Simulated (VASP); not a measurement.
# LiB: 7 runs along one coordinate

System: LiB (P6₃/mmc, 4 atoms in the cell).
Method: Kohn-Sham DFT of a periodic cell, PBE, VASP PAW PBE potentials, recommended, no spin polarisation (VASP 6.6.1).

The 7 runs differ only in the geometry, by an even scaling of the cell at fixed fractional positions. The structure derives from a Materials Project entry.

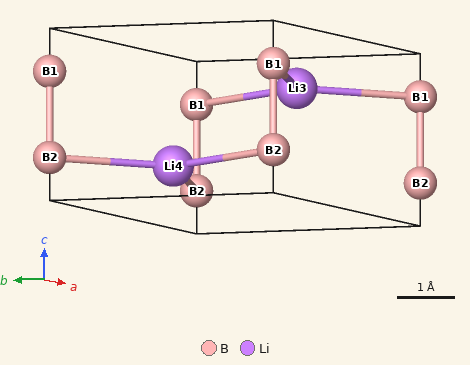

Figure 1. The structure of run 4 (ball-and-stick view of the cell of the calculation, seen at an oblique angle; atoms are numbered from 1 in the order of the input).

**INCAR of run 4**
```
ALGO = Normal ; EDIFF = 1E-7
ENCUT = 520 ; GGA = PE
ISIF = 2 ; ISMEAR = -1
LASPH = T ; LCHARG = T
LELF = T ; LREAL = F
LVHAR = T ; LWAVE = F
NBANDS = 14 ; NELM = 100
PREC = Accurate ; SIGMA = 0.05
```

**KPOINTS of run 4**
```
k-points
0
Gamma
  8 8 9
```

**POSCAR of run 4**
```
LiB
1.0
    4.0097038260      0.0000000000      0.0000000000
   -2.0048519130      3.4725053749      0.0000000000
    0.0000000000      0.0000000000      3.0953802200
B Li
2 2
Direct
    0.0000000000      0.0000000000      0.7500000000
    0.0000000000      0.0000000000      0.2500000000
    0.6666666667      0.3333333333      0.7500000000
    0.3333333333      0.6666666667      0.2500000000
```

Command:
```bash
cat potpaw_PBE.64/B/POTCAR potpaw_PBE.64/Li_sv/POTCAR > POTCAR
mpirun -np 1 vasp_std > vasp.out
```

Lattice vectors (Å) and fractional positions of run 4:
```
   4.009704    0.000000    0.000000
  -2.004852    3.472505    0.000000
   0.000000    0.000000    3.095380
B   0.000000  0.000000  0.750000
B   0.000000  0.000000  0.250000
Li  0.666667  0.333333  0.750000
Li  0.333333  0.666667  0.250000
```

Run 2 has the same physical settings and fractional positions; its lattice vectors (Å) are:
```
   3.955512    0.000000    0.000000
  -1.977756    3.425574    0.000000
   0.000000    0.000000    3.053546
```

**Results, with one run withheld**

```csv
run,volume per atom (Å³),"free energy per atom, from the lowest run given (meV)",pressure (GPa)
1,10.128,15.69,6.74
2,10.344,?,?
3,10.559,2.80,2.66
4,10.775,0.24,0.87
5,10.990,0.00,−0.77
6,11.206,1.87,−2.27
7,11.421,5.68,−3.65
```

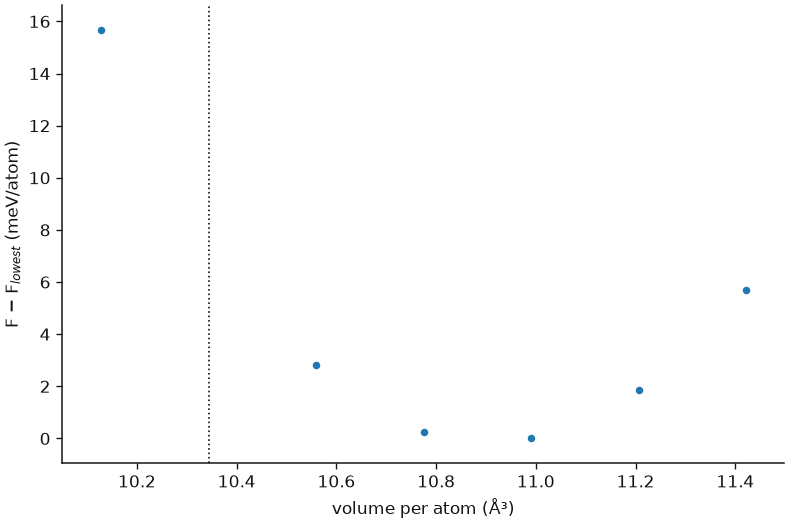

Figure 2. Free energy per atom of the runs given; the dotted line marks run 2.

Fit the runs given and predict run 2.

A cubic polynomial in V^(−2/3) (the Birch–Murnaghan form), fitted to the 6 runs given, misses them by under 0.01 meV per atom. With x = V^(−2/3) − 0.20426 Å⁻², it reads F = −0.040748 + 279.03 x + 1.5184e+05 x² − 2.4014e+05 x³ (meV per atom). At run 2 it gives 7.86 meV per atom, and the run itself gives 7.87. The slope of the fit gives a pressure −dF/dV of 4.76 GPa there, and the run prints 4.61 GPa. The two needn't agree exactly: the fit is approximate, and the printed stress carries an error of its own. The fit has its minimum at 10.906 Å³ per atom, where V d²F/dV² gives 82.3 GPa. Cell shape and fractional positions are held, so this is the stiffness under even scaling; the relaxed bulk modulus wasn't computed.

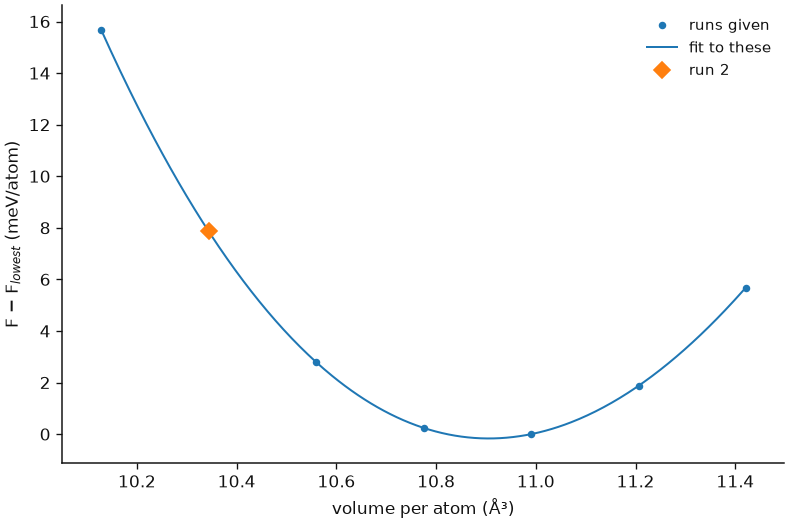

Figure 3. The fit and the withheld run.

**OSZICAR and lines of OUTCAR (run 2)**
```
N       E                     dE             d eps       ncg     rms          rms(c)
DAV:   1     0.337944138606E+02    0.33794E+02   -0.51505E+03  1400   0.846E+02
DAV:   2    -0.135372333436E+02   -0.47332E+02   -0.45380E+02  1766   0.192E+02
DAV:   3    -0.199281388222E+02   -0.63909E+01   -0.63338E+01  2720   0.410E+01
DAV:   4    -0.199853391113E+02   -0.57200E-01   -0.57192E-01  1652   0.640E+00
DAV:   5    -0.199858469401E+02   -0.50783E-03   -0.50781E-03  2072   0.513E-01    0.625E+00
DAV:   6    -0.180866589500E+02    0.18992E+01   -0.18772E+00  1592   0.649E+00    0.288E+00
DAV:   7    -0.178353794488E+02    0.25128E+00   -0.91421E-01  1788   0.443E+00    0.961E-01
DAV:   8    -0.178442939735E+02   -0.89145E-02   -0.72117E-02  1672   0.165E+00    0.175E-01
DAV:   9    -0.178424821390E+02    0.18118E-02   -0.71465E-03  1790   0.400E-01    0.759E-02
DAV:  10    -0.178424311199E+02    0.51019E-04   -0.57261E-04  1754   0.144E-01    0.186E-02
DAV:  11    -0.178424349340E+02   -0.38141E-05   -0.23549E-05  1858   0.370E-02    0.400E-03
DAV:  12    -0.178424361588E+02   -0.12248E-05   -0.67708E-07  1926   0.659E-03    0.244E-03
DAV:  13    -0.178424368513E+02   -0.69248E-06   -0.48444E-07  1830   0.425E-03    0.793E-04
DAV:  14    -0.178424366253E+02    0.22596E-06   -0.31966E-08  1066   0.140E-03    0.346E-04
DAV:  15    -0.178424364866E+02    0.13871E-06   -0.50733E-09  1054   0.649E-04    0.104E-04
DAV:  16    -0.178424365194E+02   -0.32746E-07   -0.21487E-09   886   0.338E-04
   1 F= -.17842437E+02 E0= -.17839064E+02  d E =-.674518E-02
[... from OUTCAR:]
  free energy    TOTEN  =       -17.84243652 eV
  energy without entropy =      -17.83569133  energy(sigma->0) =      -17.83906393
 E-fermi :   3.2714     XC(G=0):  -9.3490     alpha+bet :-12.5954
  free  energy   TOTEN  =       -17.8424365194 eV
  energy  without entropy=      -17.8356913347  energy(sigma->0) =      -17.83906393
```

Wall-clock times with 4 atoms in the input: PBE single point, 16 s; PBE equation of state (6 runs), 16 to 19 s each. They ran on one MPI rank of AMD EPYC 9R45 (Zen 5). Each time covers all that its run computed. The hosts were shared, so the times are rough.
